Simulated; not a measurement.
A series of calculations on HfIr3

Part 1: Vibrations

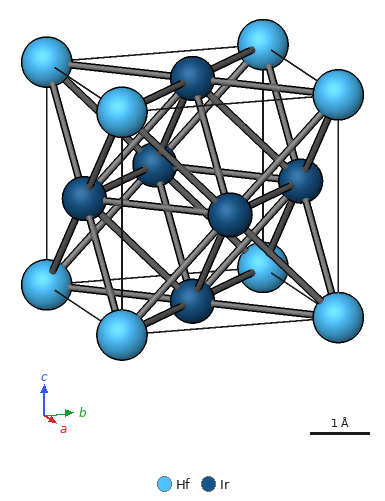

Phonons of solid HfIr$_{3}$, at the zone centre. Style: ball-and-stick. Shown: the cell of the calculation, slightly off an axis.

Method: DFT LDA, scalar-relativistic, plane waves, PAW. (plane-wave cutoff 420 eV; k-point mesh 12 × 12 × 12; occupations fermi dirac; smearing width 0.15 eV; no spin polarisation)

The frequencies depend somewhat on the k-mesh and the smearing.

### Give the spectrum at this point.

The calculation's cell holds 4 atoms, so there are 9 optical modes, in 3 levels. The optical modes span 2T₁u + T₂u. No level is unstable.

| level | symmetry | frequency (cm⁻¹) | activity |
| --- | --- | --- | --- |
| 1 | T₁u | 136 | infrared-active |
| 2 | T₂u | 144 | silent |
| 3 | T₁u | 182 | infrared-active |

In this calculation the crystal has no gap, so free carriers would screen its infrared response.

The modes drawn as arrows (one member of each degenerate set):

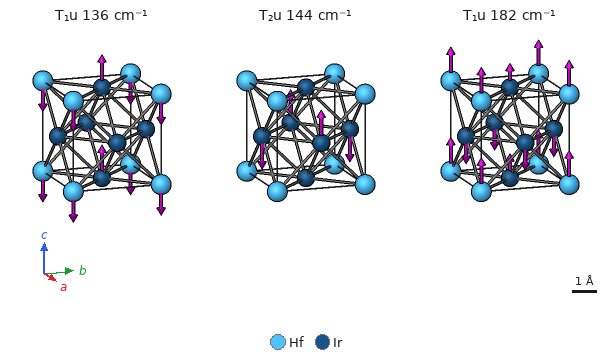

Part 2: Vibrations

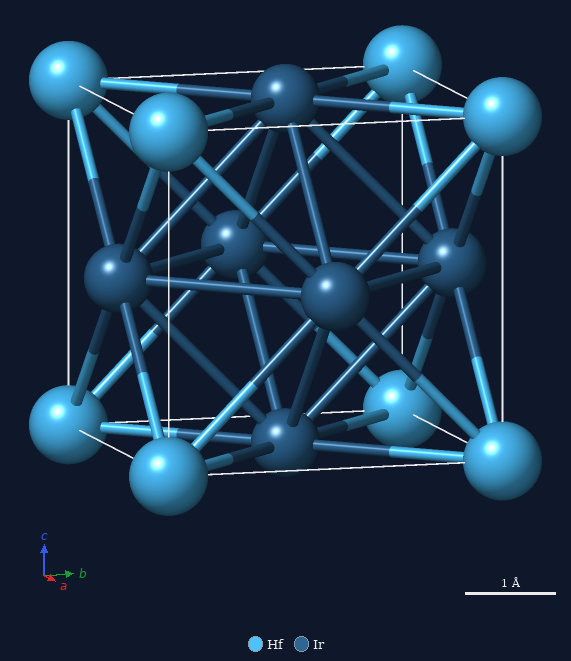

Phonons of a crystal of HfIr3 at 0.98 times its rest volume, space group Pm-3m (No. 221), at the zone centre. A ball-and-stick model of the cell of the calculation, seen slightly off an axis.

The calculation used DFT LDA, scalar-relativistic, plane waves, PAW.

Input
```yaml
crystal:
  lattice:
    - [3.874692403, 0.0, 0.0]
    - [0.0, 3.874692403, 0.0]
    - [0.0, 0.0, 3.874692403]
  atoms:
    - { symbol: Hf, position: [0.0, 0.0, 0.0] }
    - { symbol: Ir, position: [0.0, 0.5, 0.5] }
    - { symbol: Ir, position: [0.5, 0.0, 0.5] }
    - { symbol: Ir, position: [0.5, 0.5, 0.0] }
basis:
  ecutwfc: 420
kpoints:
  mp_grid: { grid: [12, 12, 12] }
hamiltonian:
  xc: lda
scf:
  occupations: { method: fermi_dirac, width: 0.15 }
output:
  eigenvalues: true
phonons:
  method: dfpt
  eigenvectors: true
```

Launched with:
```bash
dft run input.yaml --threads 1 --pin off --max-ram 3072MiB --backend cpu --events-out ev --progress --plain --runs-dir out
```

The frequencies depend somewhat on the k-mesh and the smearing.

Give the spectrum at this point.

The calculation's cell holds 4 atoms, so there are 9 optical modes, in 3 levels. The optical modes span 2T₁u + T₂u. No level is unstable.

```json
{"level": "1", "symmetry": "T₁u", "frequency (cm⁻¹)": "143", "activity": "infrared-active"}
{"level": "2", "symmetry": "T₂u", "frequency (cm⁻¹)": "151", "activity": "silent"}
{"level": "3", "symmetry": "T₁u", "frequency (cm⁻¹)": "192", "activity": "infrared-active"}
```

In this calculation the crystal has no gap, so free carriers would screen its infrared response.

The modes drawn as arrows (one member of each degenerate set):

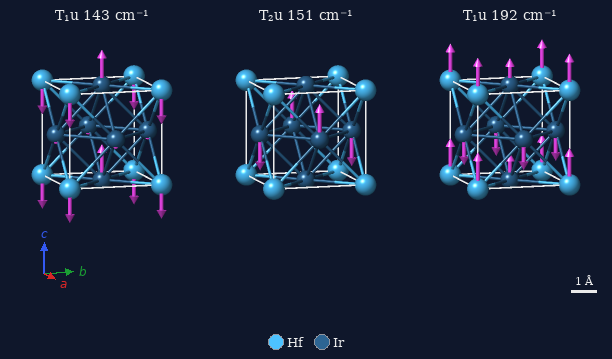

Part 3: Softest mode

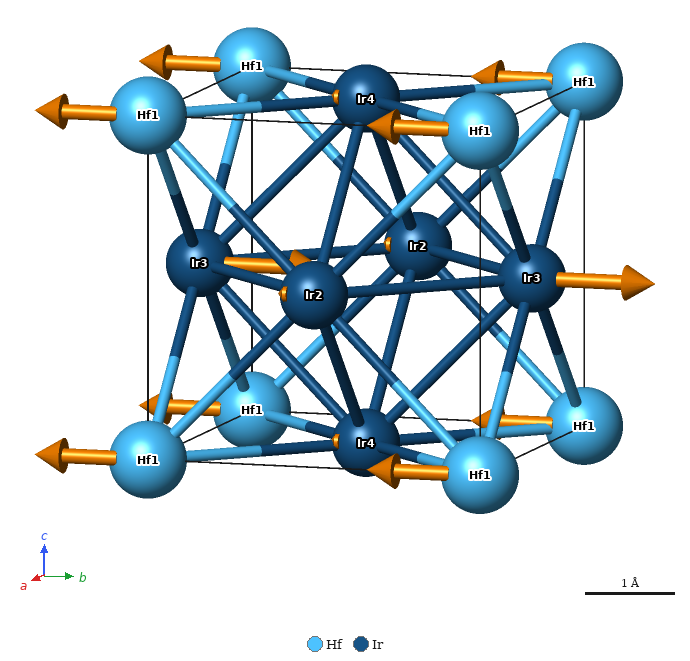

The lowest optical mode of crystalline HfIr3 at 1.02 times its rest volume, space group Pm-3m (No. 221), at the zone centre. The orange arrows are the displacements of the atoms (eigenvector over the root of the mass), of arbitrary overall length and sign. The picture is a ball-and-stick view of the cell of the calculation, seen slightly off an axis.

Method: DFT LDA, scalar-relativistic, plane waves, PAW.

Input file:
```yaml
crystal:
  lattice:
    - [3.9267079038, 0.0, 0.0]
    - [0.0, 3.9267079038, 0.0]
    - [0.0, 0.0, 3.9267079038]
  atoms:
    - { symbol: Hf, position: [0.0, 0.0, 0.0] }
    - { symbol: Ir, position: [0.0, 0.5, 0.5] }
    - { symbol: Ir, position: [0.5, 0.0, 0.5] }
    - { symbol: Ir, position: [0.5, 0.5, 0.0] }
basis:
  ecutwfc: 420
kpoints:
  mp_grid: { grid: [12, 12, 12] }
hamiltonian:
  xc: lda
scf:
  occupations: { method: fermi_dirac, width: 0.15 }
output:
  eigenvalues: true
phonons:
  method: dfpt
  eigenvectors: true
```

Command:
```bash
dft run input.yaml --threads 1 --pin off --max-ram 3072MiB --backend cpu --events-out ev --progress --plain --runs-dir out
```

The frequencies depend somewhat on the k-mesh and the smearing.

Is this crystal at a minimum with respect to the drawn distortion?

Answer. Yes: this softest mode has a real frequency, and so have all others here. That speaks for this wave vector alone: the rest of the zone isn't judged here. This is the T₁u mode (triply degenerate; one member of the set is drawn) at 16.1 meV, the lowest optical level, infrared-active by symmetry. All motion is along b; the kinetic energy is shared as Ir 60 %, Hf 40 %. In this calculation the crystal has no gap, so free carriers would screen its infrared response.

Time and hardware: 3 timed runs behind this (LDA phonon) took 10 to 16 min of wall time each, on one thread of Arm Neoverse V1 or Arm Neoverse V2. The hosts were shared with other jobs. The program was a development build.
